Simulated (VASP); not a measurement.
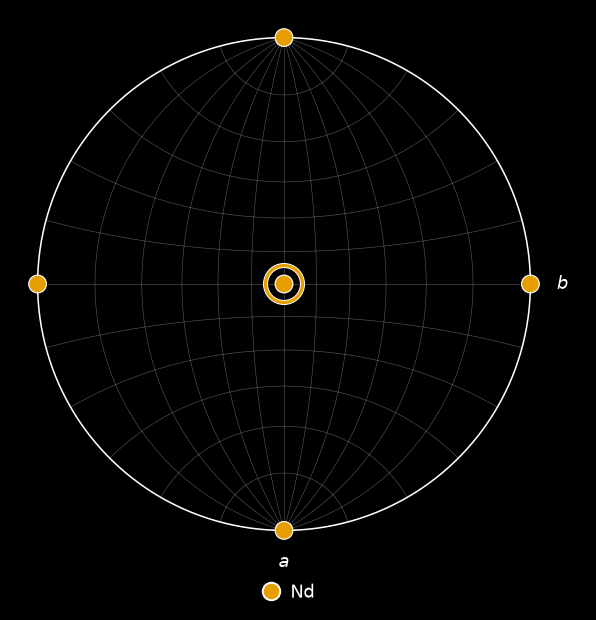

For NdSb, the end point of a relaxation with VASP Kohn-Sham DFT of a periodic cell, PBE, VASP PAW PBE potentials, materialsproject (VASP): directions from one antimony atom at (0, 0, 1/2) to its bonded neighbours, in stereographic projection down c (filled: above the plane of the page or in it, open: below). Symmetry computed with spglib at a tolerance of 0.002 Å; standard conventional cell.

Neighbours are counted up to 4.10 Å for Nd.

```
CELL_PARAMETERS angstrom
6.39879 0.00000 0.00000
0.00000 6.39879 0.00000
0.00000 0.00000 6.39879
ATOMIC_POSITIONS crystal
Nd 0.00000 0.00000 0.00000
Sb 0.00000 0.00000 0.50000
Nd 0.00000 0.50000 0.50000
Sb 0.00000 0.50000 0.00000
Nd 0.50000 0.00000 0.50000
Sb 0.50000 0.00000 0.00000
Nd 0.50000 0.50000 0.00000
Sb 0.50000 0.50000 0.50000
```

How many neighbours are there, and at what angles?

6: 6 Nd at 3.20 Å. Angles between bonds: 90° (12×), 180° (3×).

What is the site's symmetry in the crystal?

Point group m-3m (Oh), order 48: three fourfold axes, four threefold axes, six twofold axes, nine mirror planes, an inversion centre. In Fm-3m, No. 225 this is Wyckoff position 4b.

Run time: the PBE cell relaxation behind this (2 atoms in its input) took 70 s on one MPI rank of Intel Xeon 6975P-C (Granite Rapids). Launch command: `mpirun -np 1 vasp_std > vasp.out`. The host was shared with other jobs.
